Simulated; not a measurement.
# Two runs on W2N3

System: W2N3 (Cm, 10 atoms in the cell).
Method of run 1: DFT PBE, scalar-relativistic, plane waves, PAW, no spin polarisation.

The structure derives from a Materials Project entry. Text and figures count atoms from 1; the logs count them from 0 in places.

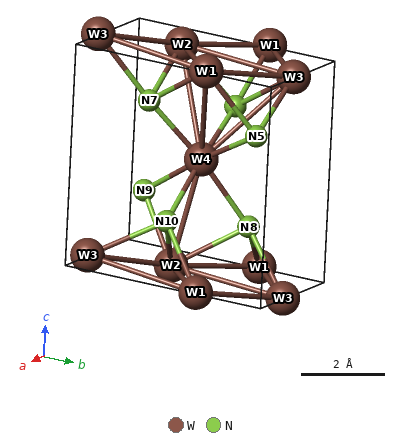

Figure 1. The input geometry (ball-and-stick view of the cell of the calculation, seen slightly off an axis; atoms are numbered from 1 in the order of the input).

### The input, run 1
```yaml
crystal:
  lattice:
    - [2.5016804927, -4.3058397411, 0.0]
    - [2.5016804927, 4.3058397411, 0.0]
    - [-1.6846897359, 0.0, 5.0804825965]
  atoms:
    - { symbol: W, position: [0.00637629, 0.6693099, 0.0090724] }
    - { symbol: W, position: [0.3225142, 0.3225142, 0.98428515] }
    - { symbol: W, position: [0.6693099, 0.00637629, 0.0090724] }
    - { symbol: W, position: [0.508161, 0.508161, 0.52139123] }
    - { symbol: "N", position: [0.90618621, 0.90618621, 0.74986495] }
    - { symbol: "N", position: [0.25501403, 0.58801598, 0.74713123] }
    - { symbol: "N", position: [0.58801598, 0.25501403, 0.74713123] }
    - { symbol: "N", position: [0.41956254, 0.73587042, 0.25056135] }
    - { symbol: "N", position: [0.09632643, 0.09632643, 0.25292869] }
    - { symbol: "N", position: [0.73587042, 0.41956254, 0.25056135] }
basis:
  ecutwfc: 500
  fft_grid_basis: typed
kpoints:
  mp_grid: { grid: [6, 6, 6] }
hamiltonian:
  xc: pbe
  pseudopotentials: { kind: paw }
scf:
  occupations: { method: gaussian, width: 0.05 }
output:
  forces: true
  stress: true
  eigenvalues: true
  bader: true
  write_density: true
  volumetric_format: npy
  elf: true
```

Command:
```bash
dft run input.yaml --threads 2 --pin off --max-ram 4096MiB --backend cpu --events-out ev --progress --plain --runs-dir out
```

Hardware: 2 threads of AMD EPYC (Zen 3), 32 GiB of memory available, shared host.

### Output, shortened to warnings, some set-up lines, iterations and results (run 1)
```
Basis set: ecut = 500 eV, 2753 PW (Γ), exchange–correlation on 80×80×80 points (8 copies of the dense FFT grid, shifted against one another)
Symmetry: 2 space group operations
k-points: 68 of 216 (time reversal used)
Initial density: superposition of atomic densities (neutral atoms: chi_scale 0, normalization atom), corrected by the library's trained network
[...]
SCF iter   1: F=—  HF=-43847.882939 eV  |F-HF|=—  |Δ(HF+E_count)|=         —  Δρ=1.66e-2  dr2=6.34e-1  ethr=1.77e-3  ⟨swp⟩=7.1  Hψ=14742  notcnv=0  defer=4
SCF iter   2: F=—  HF=-43847.792425 eV  |F-HF|=—  |Δ(HF+E_count)|=   9.05e-2  Δρ=5.55e-3  dr2=1.71e-2  ethr=7.37e-4  ⟨swp⟩=2.0  Hψ=4565  notcnv=0  defer=260
SCF iter   3: F=—  HF=-43847.794896 eV  |F-HF|=—  |Δ(HF+E_count)|=   2.47e-3  Δρ=3.13e-3  dr2=5.68e-3  ethr=1.99e-5  ⟨swp⟩=2.0  Hψ=4758  notcnv=0  defer=260
SCF iter   4: F=—  HF=-43847.795960 eV  |F-HF|=—  |Δ(HF+E_count)|=   1.06e-3  Δρ=6.45e-4  dr2=6.93e-4  ethr=6.60e-6  ⟨swp⟩=2.8  Hψ=6110  notcnv=0  defer=260
SCF iter   5: F=—  HF=-43847.795860 eV  |F-HF|=—  |Δ(HF+E_count)|=   9.93e-5  Δρ=2.24e-4  dr2=5.30e-5  ethr=8.06e-7  ⟨swp⟩=2.0  Hψ=4849  notcnv=0  defer=260
SCF iter   6: F=—  HF=-43847.795885 eV  |F-HF|=—  |Δ(HF+E_count)|=   2.46e-5  Δρ=1.08e-4  dr2=1.96e-5  ethr=6.16e-8  ⟨swp⟩=2.0  Hψ=6301  notcnv=0  defer=260
SCF iter   7: F=—  HF=-43847.795883 eV  |F-HF|=—  |Δ(HF+E_count)|=   1.79e-6  Δρ=3.66e-5  dr2=2.19e-6  ethr=2.28e-8  ⟨swp⟩=2.0  Hψ=4759  notcnv=0  defer=260
SCF iter   8: F=—  HF=-43847.795883 eV  |F-HF|=—  |Δ(HF+E_count)|=   1.64e-7  Δρ=1.37e-5  dr2=3.35e-7  ethr=2.54e-9  ⟨swp⟩=2.0  Hψ=5933  notcnv=0  defer=260
SCF iter   9: F=-43847.795884 eV  HF=-43847.795884 eV  |F-HF|=3.81e-8  |Δ(HF+E_count)|=   1.33e-7  Δρ=6.55e-6  dr2=6.72e-8  ethr=1.16e-10  ⟨swp⟩=12.5  Hψ=16995  notcnv=0
SCF 1 converged in 9 iterations: F = -43847.795884 eV  dr2 = 6.72e-8
SCF converged after 9 iterations
Free energy (F): -43847.795884 eV
Harris-Foulkes:  -43847.795884 eV  (|F-HF|=3.81e-8)
Internal energy: -43847.794962 eV  (E = F + TS)
E sigma→0 (E₀):  -43847.795423 eV
Entropy (-TS):   -0.000921 eV (-0.092 meV/atom)
Fermi energy:    16.879095 eV
--- Per-component energies (eV) ---
  E_band       = -500.088415
  E_kinetic    = 2587.097059
  E_local      = -4848.619526  (includes V_loc(G=0)·N_el)
  E_nonlocal   = 269.488316
  E_hartree    = 1759.132410
  E_xc         = -1429.722511
  E_vxc        = -1415.221106  (∫ρ·V_xc dr)
  E_paw        = -35010.530305  (= ΣΔE_a)
  E_vpaw       = -611.096466  (= ΣTr[D̂ρ^β])
  E_aug_tail   = -0.000058  (compensation charges beyond the density's cutoff)
  E_ewald      = -7174.640348
  E_smearing   = -0.000921  (= −TS)
  E_closure    = -0.000000  (closes the sum)
  Σ components = -43847.795884   (vs F -43847.795884, Δ=0.00e0)
--- Forces (eV/Å), atoms counted from 1 ---
  atom   1  W      0.00012686     0.01016815    -0.10132995
  atom   2  W      0.02265612     0.00000000    -0.12532342
  atom   3  W      0.00012686    -0.01016815    -0.10132995
  atom   4  W     -0.02318856     0.00000000     0.13109563
  atom   5  N      0.18195743     0.00000000     0.04481090
  atom   6  N     -0.09038495     0.18269585     0.04078162
  atom   7  N     -0.09038495    -0.18269585     0.04078162
  atom   8  N      0.02630208     0.03086618     0.02214107
  atom   9  N     -0.05352905     0.00000000     0.02643334
  atom  10  N      0.02630208    -0.03086618     0.02214107
  max |Σ_I F_I| component: 2.02e-4 eV/Å
--- Stress (GPa, compression-positive) ---
        3.263212       0.000000       0.024305
        0.000000       3.273244       0.000000
        0.024305       0.000000       2.804764
  P = ⅓ Tr σ = 3.1137 GPa (31.137 kbar)
--- Bader charges: 10 sites ---
  site symbol  charge [e]  shift [e]
     0      W      1.8395     0.0015
     1      W      1.8017     0.0009
     2      W      1.8395     0.0015
     3      W      2.4639     0.0009
     4      N     -1.3332     0.0000
     5      N     -1.3201     0.0004
     6      N     -1.3201     0.0004
     7      N     -1.3236     0.0007
     8      N     -1.3241     0.0008
     9      N     -1.3235     0.0007
  estimated error of the sums over rays = 4.8e-4 e
```

For run 2 the input was changed thus:
```diff
-  xc: pbe
+  xc: r2scan
-  elf: true
```

How does run 2 compare with run 1?

The total energies belong to different methods, so their difference says nothing on which is more stable or more accurate. The pressure goes from 3.11 to −2.61 GPa. The largest force goes from 0.208 to 0.137 eV/Å. The functional changes from PBE to r2SCAN. The SCF takes 10 iterations against 9.

### Output, shortened to warnings, some set-up lines, iterations and results (run 2)
```
Basis set: ecut = 500 eV, 2753 PW (Γ), exchange–correlation on 160×160×160 points (64 copies of the dense FFT grid, shifted against one another)
Symmetry: 2 space group operations
k-points: 68 of 216 (time reversal used)
Initial density: superposition of atomic densities (neutral atoms: chi_scale 0, normalization atom), corrected by the library's trained network
[...]
SCF iter   1: F=—  HF=-43903.461185 eV  |F-HF|=—  |Δ(HF+E_count)|=         —  Δρ=1.91e-2  dr2=7.34e-1  dr2_τ=8.44e-1  ethr=1.77e-3  ⟨swp⟩=7.0  Hψ=14958  notcnv=0  defer=11
SCF iter   2: F=—  HF=-43903.660129 eV  |F-HF|=—  |Δ(HF+E_count)|=   1.99e-1  Δρ=8.18e-3  dr2=3.61e-2  dr2_τ=3.00e-2  ethr=8.54e-4  ⟨swp⟩=2.9  Hψ=6949  notcnv=0  defer=265
SCF iter   3: F=—  HF=-43903.675217 eV  |F-HF|=—  |Δ(HF+E_count)|=   1.51e-2  Δρ=4.88e-3  dr2=1.20e-2  dr2_τ=1.32e-3  ethr=4.20e-5  ⟨swp⟩=2.5  Hψ=5238  notcnv=0  defer=265
SCF iter   4: F=—  HF=-43903.681668 eV  |F-HF|=—  |Δ(HF+E_count)|=   6.45e-3  Δρ=1.07e-3  dr2=1.71e-3  dr2_τ=3.89e-4  ethr=1.39e-5  ⟨swp⟩=2.1  Hψ=4997  notcnv=0  defer=265
SCF iter   5: F=—  HF=-43903.681674 eV  |F-HF|=—  |Δ(HF+E_count)|=   5.89e-6  Δρ=3.62e-4  dr2=2.21e-4  dr2_τ=7.74e-6  ethr=1.99e-6  ⟨swp⟩=2.0  Hψ=5156  notcnv=0  defer=265
SCF iter   6: F=—  HF=-43903.681704 eV  |F-HF|=—  |Δ(HF+E_count)|=   2.98e-5  Δρ=1.50e-4  dr2=4.81e-5  dr2_τ=2.72e-6  ethr=2.57e-7  ⟨swp⟩=2.0  Hψ=4802  notcnv=0  defer=265
SCF iter   7: F=—  HF=-43903.681706 eV  |F-HF|=—  |Δ(HF+E_count)|=   2.13e-6  Δρ=8.06e-5  dr2=1.12e-5  dr2_τ=1.16e-6  ethr=5.60e-8  ⟨swp⟩=2.0  Hψ=5241  notcnv=0  defer=265
SCF iter   8: F=—  HF=-43903.681706 eV  |F-HF|=—  |Δ(HF+E_count)|=   6.27e-7  Δρ=3.26e-5  dr2=2.20e-6  dr2_τ=1.34e-7  ethr=1.30e-8  ⟨swp⟩=2.0  Hψ=5147  notcnv=0  defer=265
SCF iter   9: F=—  HF=-43903.681706 eV  |F-HF|=—  |Δ(HF+E_count)|=   1.73e-7  Δρ=8.36e-6  dr2=1.66e-7  dr2_τ=8.33e-9  ethr=2.55e-9  ⟨swp⟩=2.0  Hψ=4959  notcnv=0  defer=265
SCF iter  10: F=-43903.681706 eV  HF=-43903.681706 eV  |F-HF|=8.19e-9  |Δ(HF+E_count)|=   3.09e-9  Δρ=2.46e-6  dr2=1.40e-8  dr2_τ=2.13e-9  ethr=1.16e-10  ⟨swp⟩=12.4  Hψ=16470 …
SCF 1 converged in 10 iterations: F = -43903.681706 eV  dr2 = 1.40e-8
SCF converged after 10 iterations
Free energy (F): -43903.681706 eV
Harris-Foulkes:  -43903.681706 eV  (|F-HF|=8.19e-9)
Internal energy: -43903.680990 eV  (E = F + TS)
E sigma→0 (E₀):  -43903.681348 eV
Entropy (-TS):   -0.000716 eV (-0.072 meV/atom)
Fermi energy:    16.801240 eV
--- Per-component energies (eV) ---
  E_band       = -580.333261
  E_kinetic    = 2591.781055
  E_local      = -4848.832528  (includes V_loc(G=0)·N_el)
  E_nonlocal   = 268.447298
  E_hartree    = 1759.607776
  E_xc         = -1355.332647
  E_vxc        = -1547.499936  (∫ρ·V_xc dr)
  E_paw        = -35142.182354  (= ΣΔE_a)
  E_vpaw       = -645.815601  (= ΣTr[D̂ρ^β])
  E_aug_tail   = -0.000060  (compensation charges beyond the density's cutoff)
  E_vtau       = 82.367370  (kinetic-family band-sum trace: ∫τ·v_τ [+ j·A + Jᵃ·Aᵃ] dr)
  E_ewald      = -7174.640348
  E_core_change = -2.529183  (= ΣΔE_core)
  E_smearing   = -0.000716  (= −TS)
  E_closure    = 0.000000  (closes the sum)
  Σ components = -43903.681706   (vs F -43903.681706, Δ=0.00e0)
--- Forces (eV/Å), atoms counted from 1 ---
  atom   1  W     -0.00867357     0.02643657    -0.03025106
  atom   2  W      0.03975642     0.00000000     0.05467446
  atom   3  W     -0.00867357    -0.02643657    -0.03025106
  atom   4  W      0.00365246     0.00000000     0.07149410
  atom   5  N     -0.08775570     0.00000000     0.09507565
  atom   6  N      0.03571641    -0.08218972     0.10111399
  atom   7  N      0.03571641     0.08218972     0.10111399
  atom   8  N     -0.03110257    -0.04893003    -0.11835087
  atom   9  N      0.05245998     0.00000000    -0.12629224
  atom  10  N     -0.03110257     0.04893003    -0.11835087
  max |Σ_I F_I| component: 2.39e-5 eV/Å
--- Stress (GPa, compression-positive) ---
       -2.577617       0.000000       0.005791
        0.000000      -2.571782       0.000000
        0.005791       0.000000      -2.680813
  P = ⅓ Tr σ = -2.6101 GPa (-26.101 kbar)
--- Bader charges: 10 sites ---
  site symbol  charge [e]  shift [e]
     0      W      1.9100     0.0012
     1      W      1.8737     0.0007
     2      W      1.9100     0.0012
     3      W      2.5782     0.0012
     4      N     -1.3880     0.0002
     5      N     -1.3757     0.0002
     6      N     -1.3757     0.0002
     7      N     -1.3771     0.0005
     8      N     -1.3783     0.0006
     9      N     -1.3771     0.0005
  estimated error of the sums over rays = 4.9e-4 e
```

### The two runs side by side

```tsv
quantity	run 1	run 2
outcome	converged	converged
free energy per atom (eV)	−4384.7796	−4390.3682
gap on the mesh (eV)	0.00	0.00
pressure (GPa)	3.11	−2.61
largest force (eV/Å)	0.208	0.137
SCF iterations	9	10
irreducible k-points	68	68
plane waves at Γ	2753	2753
wall time (shared host)	1.7 min	1.9 min
```

For both runs: Spin–orbit coupling is left out, which matters for W.
